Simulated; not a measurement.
## HfS$_{2}$: single-point calculation

The run: single-point calculation of HfS$_{2}$ (slab, 6 atoms in the cell). Method and program: DFT, PBE, dispersion d3bj, paw_fr, spin-orbit coupling, PAW set soft_1.

The structure derives from a Materials Project entry. The run did not end well.

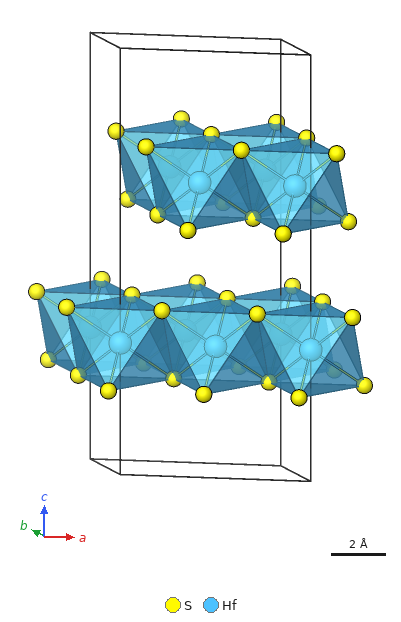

*The input geometry (polyhedral view of the 2 × 1 repeat of the cell, with the vacuum cut short, seen slightly off an axis; polyhedra are completed across the faces of the cell).*

**Input**
```yaml
crystal:
  lattice:
    - [3.6183523043, 0.0, 0.0]
    - [-1.8091761521, 3.1335850153, 0.0]
    - [0.0, 0.0, 23.3215601229]
  atoms:
    - { symbol: S, position: [0.6666666667, 0.3333333333, 0.1929545012] }
    - { symbol: Hf, position: [0.0, 0.0, 0.2553598473] }
    - { symbol: S, position: [0.3333333333, 0.6666666667, 0.3177651933] }
    - { symbol: S, position: [0.5, 1.3333333333, 0.4566924342] }
    - { symbol: Hf, position: [-0.1666666667, 1.0, 0.5190977803] }
    - { symbol: S, position: [0.1666666667, 1.6666666667, 0.5815031264] }
basis:
  ecutwfc: 420
kpoints:
  mp_grid: { grid: [9, 9, 1] }
hamiltonian:
  xc: pbe
  pseudopotentials: { kind: paw_fr, paw: { folder: soft_1 } }
  dispersion: d3bj
scf:
  occupations: { method: gaussian, width: 0.05 }
  mixing: { preconditioner: local_kerker }
output:
  forces: true
  eigenvalues: true
efield:
  axis: 3
  dipole_correction: true
  ramp_width: 0.04
magnetization:
  noncollinear: true
  spin_orbit: true
```

Run on 1 thread of Arm Neoverse V1, 24 GiB of memory available, shared host.

Run as:
```bash
dft run input.yaml --threads 1 --pin off --max-ram 3072MiB --backend cpu --events-out ev --progress --plain --runs-dir out
```

**The program's output**
```
Engine: dft, aarch64-unknown-linux-gnu
Pseudopotentials: kind: paw_fr
Pseudopotential: S, paw, valence charge 6, recommended cutoff 420 eV (normal), [file]
Pseudopotential: Hf, paw, valence charge 26, recommended cutoff 420 eV (normal), [file]
Functional definition: PBE
  parameter kappa = 0.804
  parameter beta = 0.06672455060314922
  exchange = pbe_x(kappa = kappa, mu = beta*pi^2/3)
  correlation = pbe_c(beta = beta)
non-collinear run that drives no moment, with spin-orbit: no starting moment large enough to seed its density (crystal.atoms[].spin), no starting occupations that ask for one, no magnetisation constraint and no magnetic field, so the semilocal B_xc is pinned to zero
Crystal: 6 atoms, lattice volume = 264.430 Å³
Basis set: ecut = 420 eV, 5093 PW (Γ), exchange–correlation on 50×50×320 points (8 copies of the dense FFT grid, shifted against one another)
Bands: 92, of which v1, the nominal top of the filled ones, is band 76 counted from 1 (75 counted from 0)
Symmetry: 1 space group operations + 1 with time reversal
k-points: 41 of 81 (time reversal used)
Projection manifold: j_resolved (fully-relativistic pseudo-atomic orbitals)
Non-local potential: S, projectors of the file, resolved by j, l = 0: 2, l = 1: 4, l = 2: 2
Non-local potential: Hf, projectors of the file, resolved by j, l = 0: 3, l = 1: 4, l = 2: 4, l = 3: 6
PAW form: soft (Blöchl's): semilocal exchange-correlation on the pseudo side does not see the compensation charge
PAW one-centre angular grid: S, 110 points (default); XC on 64 Gauss nodes
PAW one-centre angular grid: Hf, 590 points (default); XC on 96 Gauss nodes
Initial density: superposition of atomic densities (neutral atoms: chi_scale 0, normalization atom)
Initial wavefunctions: pseudopotential atomic-orbital guess
Functional: x = pbe(κ = 0.804, μ = 0.2195149727645171), c = pbe(β = 0.06672455060314922)
spin=Noncollinear: local-Kerker preconditioning applied to the charge; magnetization (m_x, m_y, m_z) channels mix plain (no charge-response kernel on spin).
SCF iter   1: F=—  HF=-35102.729740 eV  |F-HF|=—  |Δ(HF+E_count)|=         —  Δρ=3.76e-2  dr2=5.98e0  dr2_m=0.00e0 (ungated)  ethr=3.10e-3  |M|=0.00e0 ∫|m|=0.00e0 μB  |m|>n=0.0e0 m-floor=0.0e0 τ_xc=0.0e0  β_m=0.30  p=0.000 e·Å  D=2.44e-7 V/Å  ΔV_dip=-0.00 eV  dr2_dipole=9.70e-9  V_vac-E_F(+/−)=6.74/6.74 eV  ⟨swp⟩=8.6  Hψ=20641  notcnv=0  defer=66
efield: sawtooth ramp at fractional position 0.8672 (placed from the atoms, in the widest stretch of the axis that holds none; the zero of the levels goes with the place), width 0.0400; the density the first Hamiltonian is built on has a dipole p = 0.000 e·Å; the dipole correction subtracts the counter field D = 2.44e-7 V/Å, which shifts the + side's vacuum level by -0.00 eV against the − side's; the planar-averaged density in the ramp window peaks in size at 1.3e-6 e/Å³
SCF iter   2: F=—  HF=-35101.712214 eV  |F-HF|=—  |Δ(HF+E_count)|=    1.02e0  Δρ=2.53e-2  dr2=2.65e0  dr2_m=0.00e0 (ungated)  ethr=3.10e-3  |M|=0.00e0 ∫|m|=0.00e0 μB  |m|>n=0.0e0 m-floor=0.0e0 τ_xc=0.0e0  β_m=0.30  p=-0.000 e·Å  D=-7.05e-6 V/Å  ΔV_dip=0.00 eV  dr2_dipole=2.25e-8  V_vac-E_F(+/−)=7.58/7.58 eV  ⟨swp⟩=3.1  Hψ=5865  notcnv=0  defer=412  κ⁻¹=1.0e0(r=1)
SCF iter   3: F=—  HF=-35101.106774 eV  |F-HF|=—  |Δ(HF+E_count)|=   6.05e-1  Δρ=1.05e-2  dr2=5.66e-1  dr2_m=0.00e0 (ungated)  ethr=3.10e-3  |M|=0.00e0 ∫|m|=0.00e0 μB  |m|>n=0.0e0 m-floor=0.0e0 τ_xc=0.0e0  β_m=0.30  p=0.000 e·Å  D=1.52e-4 V/Å  ΔV_dip=-0.00 eV  dr2_dipole=3.46e-7  V_vac-E_F(+/−)=8.16/8.18 eV  ⟨swp⟩=3.0  Hψ=6045  notcnv=0  defer=412  κ⁻¹=4.9e-2(r=2)
SCF iter   4: F=—  HF=-35101.028983 eV  |F-HF|=—  |Δ(HF+E_count)|=   7.78e-2  Δρ=5.03e-3  dr2=1.48e-1  dr2_m=0.00e0 (ungated)  ethr=7.45e-4  |M|=0.00e0 ∫|m|=0.00e0 μB  |m|>n=0.0e0 m-floor=0.0e0 τ_xc=0.0e0  β_m=0.30  p=-0.000 e·Å  D=-2.72e-4 V/Å  ΔV_dip=0.01 eV  dr2_dipole=2.98e-6  V_vac-E_F(+/−)=7.49/7.50 eV  ⟨swp⟩=3.9  Hψ=6779  notcnv=0  defer=412  κ⁻¹=6.0e-4(r=3)
SCF iter   5: F=—  HF=-35101.011383 eV  |F-HF|=—  |Δ(HF+E_count)|=   1.76e-2  Δρ=3.06e-3  dr2=6.26e-2  dr2_m=0.00e0 (ungated)  ethr=1.95e-4  |M|=0.00e0 ∫|m|=0.00e0 μB  |m|>n=0.0e0 m-floor=0.0e0 τ_xc=0.0e0  β_m=0.30  p=0.002 e·Å  D=1.58e-3 V/Å  ΔV_dip=-0.04 eV  dr2_dipole=6.60e-5  V_vac-E_F(+/−)=6.89/6.94 eV  ⟨swp⟩=3.5  Hψ=7279  notcnv=0  defer=412  κ⁻¹=5.0e-4(r=4)
SCF iter   6: F=—  HF=-35100.999981 eV  |F-HF|=—  |Δ(HF+E_count)|=   1.14e-2  Δρ=1.41e-3  dr2=1.03e-2  dr2_m=0.00e0 (ungated)  ethr=8.24e-5  |M|=0.00e0 ∫|m|=0.00e0 μB  |m|>n=0.0e0 m-floor=0.0e0 τ_xc=0.0e0  β_m=0.30  p=-0.002 e·Å  D=-1.12e-3 V/Å  ΔV_dip=0.03 eV  dr2_dipole=3.90e-5  V_vac-E_F(+/−)=6.25/6.23 eV  ⟨swp⟩=2.6  Hψ=5604  notcnv=0  defer=412  κ⁻¹=3.8e-4(r=5)
SCF iter   7: F=—  HF=-35100.998248 eV  |F-HF|=—  |Δ(HF+E_count)|=   1.73e-3  Δρ=6.25e-4  dr2=2.79e-3  dr2_m=0.00e0 (ungated)  ethr=1.35e-5  |M|=0.00e0 ∫|m|=0.00e0 μB  |m|>n=0.0e0 m-floor=0.0e0 τ_xc=0.0e0  β_m=0.30  p=0.007 e·Å  D=4.76e-3 V/Å  ΔV_dip=-0.11 eV  dr2_dipole=6.43e-4  V_vac-E_F(+/−)=5.88/5.99 eV  ⟨swp⟩=2.6  Hψ=5859  notcnv=0  defer=412  κ⁻¹=3.8e-4(r=6)
SCF iter   8: F=—  HF=-35100.998356 eV  |F-HF|=—  |Δ(HF+E_count)|=   1.09e-4  Δρ=3.29e-4  dr2=4.45e-4  dr2_m=0.00e0 (ungated)  ethr=3.68e-6  |M|=0.00e0 ∫|m|=0.00e0 μB  |m|>n=0.0e0 m-floor=0.0e0 τ_xc=0.0e0  β_m=0.30  p=-0.001 e·Å  D=-8.99e-4 V/Å  ΔV_dip=0.02 eV  dr2_dipole=2.72e-5  V_vac-E_F(+/−)=5.79/5.77 eV  ⟨swp⟩=2.0  Hψ=4347  notcnv=0  defer=412  κ⁻¹=7.8e-5(r=7)
SCF iter   9: F=—  HF=-35100.998670 eV  |F-HF|=—  |Δ(HF+E_count)|=   3.13e-4  Δρ=2.26e-4  dr2=1.68e-4  dr2_m=0.00e0 (ungated)  ethr=5.86e-7  |M|=0.00e0 ∫|m|=0.00e0 μB  |m|>n=0.0e0 m-floor=0.0e0 τ_xc=0.0e0  β_m=0.30  p=0.000 e·Å  D=1.23e-4 V/Å  ΔV_dip=-0.00 eV  dr2_dipole=5.67e-7  V_vac-E_F(+/−)=5.71/5.71 eV  ⟨swp⟩=2.7  Hψ=7453  notcnv=0  defer=412  κ⁻¹=6.3e-6(r=8)
SCF iter  10: F=—  HF=-35100.998656 eV  |F-HF|=—  |Δ(HF+E_count)|=   1.36e-5  Δρ=5.22e-5  dr2=9.32e-6  dr2_m=0.00e0 (ungated)  ethr=2.21e-7  |M|=0.00e0 ∫|m|=0.00e0 μB  |m|>n=0.0e0 m-floor=0.0e0 τ_xc=0.0e0  β_m=0.30  p=-0.000 e·Å  D=-1.22e-4 V/Å  ΔV_dip=0.00 eV  dr2_dipole=4.47e-7  V_vac-E_F(+/−)=5.71/5.71 eV  ⟨swp⟩=2.0  Hψ=5844  notcnv=0  defer=412  κ⁻¹=8.5e-7(r=8)
SCF iter  11: F=—  HF=-35100.998697 eV  |F-HF|=—  |Δ(HF+E_count)|=   4.11e-5  Δρ=3.79e-5  dr2=3.89e-6  dr2_m=0.00e0 (ungated)  ethr=1.23e-8  |M|=0.00e0 ∫|m|=0.00e0 μB  |m|>n=0.0e0 m-floor=0.0e0 τ_xc=0.0e0  β_m=0.30  p=0.000 e·Å  D=6.97e-5 V/Å  ΔV_dip=-0.00 eV  dr2_dipole=1.49e-7  V_vac-E_F(+/−)=5.72/5.72 eV  ⟨swp⟩=2.5  Hψ=6713  notcnv=0  defer=412  κ⁻¹=7.7e-7(r=8)
SCF iter  12: F=—  HF=-35100.998698 eV  |F-HF|=—  |Δ(HF+E_count)|=   2.37e-7  Δρ=8.25e-6  dr2=4.13e-7  dr2_m=0.00e0 (ungated)  ethr=5.12e-9  |M|=0.00e0 ∫|m|=0.00e0 μB  |m|>n=0.0e0 m-floor=0.0e0 τ_xc=0.0e0  β_m=0.30  p=-0.000 e·Å  D=-2.84e-5 V/Å  ΔV_dip=0.00 eV  dr2_dipole=2.08e-8  V_vac-E_F(+/−)=5.72/5.72 eV  ⟨swp⟩=2.0  Hψ=6212  notcnv=0  defer=412  κ⁻¹=7.5e-6(r=8)
```

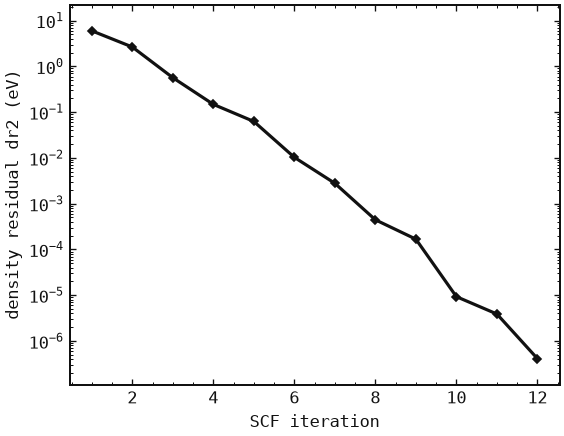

*Convergence of the self-consistent field: density residual dr2 against the SCF iteration.*

The run ended after 12 iterations.

**What the run reported**

- outcome: stopped at the time limit
- wall time: 6 min
- peak memory: 1.8 GiB

The run was cut off by its time limit, so the output is incomplete.
